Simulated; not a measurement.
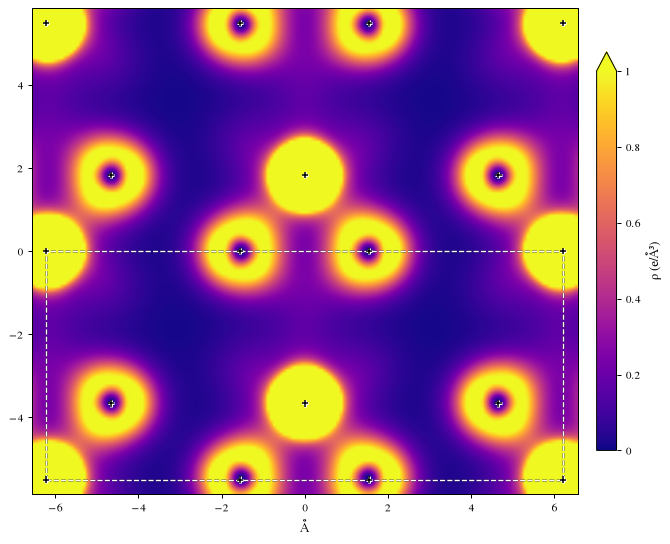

The valence electron density on a plane through atoms (crosses mark nuclei in the plane).

Level of theory: DFT, HSE06, plane waves, PAW.

Candidates:
A. Si2Mo, a = 4.58 Å, b = 4.58 Å, c = 6.58 Å, α = 90.00°, β = 90.00°, γ = 120.00°. Space group P6₂22; a cell that goes back to a database of computed crystals (as listed there, or changed since), not necessarily the ambient phase; started from the database structure prototype, which need not be the ambient phase; computed pressure about −2 GPa in this cell; computed without spin polarisation.
B. MoS2, a = 3.17 Å, b = 3.17 Å, c = 12.44 Å, α = 90.00°, β = 90.00°, γ = 120.00°. Space group P6₃/mmc; started from the measured structure prototype, which need not be the ambient phase; not relaxed (largest force 0.4 eV/Å); computed pressure about −2 GPa in this cell; computed without spin polarisation.
C. WS2, a = 3.14 Å, b = 3.17 Å, c = 6.50 Å, α = 76.05°, β = 76.10°, γ = 60.94°. Space group P1; started from the measured structure prototype, which need not be the ambient phase; changed on purpose from its base cell (shear xy strain -2.2%).

### Which system is this?

Candidate B: MoS2 on the (110) plane of the conventional cell, which holds Mo and S. Mo–S (2.40 Å): the density is about 0.62 e/Å³ at the midpoint.

Timing: 3 timed runs behind this (HSE06 single point; inputs of 3 to 9 atoms) needed 54 s to 2.6 min of wall time each, on 4 threads of Arm Neoverse V1 or Arm Neoverse V2. Launch command of the longest: `dft run input.yaml --threads 4 --pin off --max-ram 4608MiB --backend cpu --events-out ev --progress --plain --runs-dir out`. The hosts were shared, and the program was a development build.
